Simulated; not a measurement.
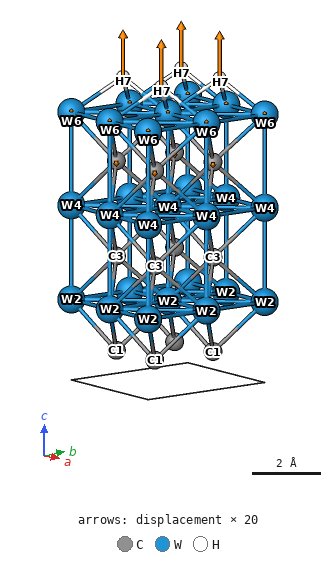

This is a constrained relaxation of a slab of composition HW3C3 (cut from the P-6m2 phase). The starting structure is drawn; orange arrows show the displacements, magnified 20 times.

A ball-and-stick model of the 2 × 2 repeat of the cell, outlined in the plane, without the vacuum, seen slightly off an axis.

Case: H put at a hollow W-W-W site. The slab is the (0 0 1) face of WC with H on it. 3 atoms are held fixed.

Computed with DFT PBEsol, scalar-relativistic, plane waves, PAW.

Input file:
```yaml
crystal:
  lattice:
    - [2.898413667, 0.0, 0.0]
    - [-1.4492068335, 2.5100998663, 0.0]
    - [0.0, 0.0, 26.069029759]
  atoms:
    - { symbol: C, position: [0.6666666667, 0.3333333333, 0.3260573976] }
    - { symbol: W, position: [0.0, 0.0, 0.380290561] }
    - { symbol: C, position: [0.6666666667, 0.3333333333, 0.4345237245] }
    - { symbol: W, position: [0.0, 0.0, 0.4885334786] }
    - { symbol: C, position: [0.6666666667, 0.3333333333, 0.5438983226] }
    - { symbol: W, position: [0.0, 0.0, 0.5957337303] }
    - { symbol: H, position: [0.3333333333, 0.6666666667, 0.6333262303] }
basis:
  ecutwfc: 420
kpoints:
  mp_grid: { grid: [12, 12, 1] }
hamiltonian:
  xc: pbesol
scf:
  occupations: { method: gaussian, width: 0.1 }
output:
  forces: true
  eigenvalues: true
  write_density: true
  write_potential: true
  elf: true
  volumetric_format: npy
relax:
  adjacent_minimum: "off"
  f_tol: 0.03
  max_steps: 70
  constraints: [{ sites: [0, 1, 2] }]
efield:
  axis: 3
  dipole_correction: true
  ramp_width: 0.04
```

Command:
```bash
dft run input.yaml --threads 2 --pin off --max-ram 5120MiB --backend cpu --events-out ev --progress --plain --runs-dir out
```

> Atoms of which element are displaced furthest, and by how much?

Hydrogen: up to 0.072 Å, against 0.009 Å for carbon.

> What happened in the run?

The atom that moves furthest is H7 (0.072 Å along the normal (+c)). By element the largest moves are H 0.072 Å, C 0.009 Å, W 0.006 Å. The cell doesn't change. Some distances before and after: W6–H7 1.939 → 1.973 Å, C5–W6 2.151 → 2.160 Å, W4–W6 2.795 → 2.804 Å, W4–C5 2.210 → 2.206 Å. Among the angles between lasting bonds that change: W6–H7–W6 96.7° → 94.5°. After 3 geometry steps the energy has fallen by 11.8 meV per cell of the calculation. Largest force component left free by the constraints: 0.29 eV/Å at the start, 0.021 eV/Å at the end. Cost: 15 s on 2 threads of Intel(R) Xeon(R) 6975P-C (Granite Rapids), on a shared host, peak memory 0.5 GiB.

Limits of the set-up: the periodic images lie only 2.9 Å apart, so the values are limited by the cell's size.
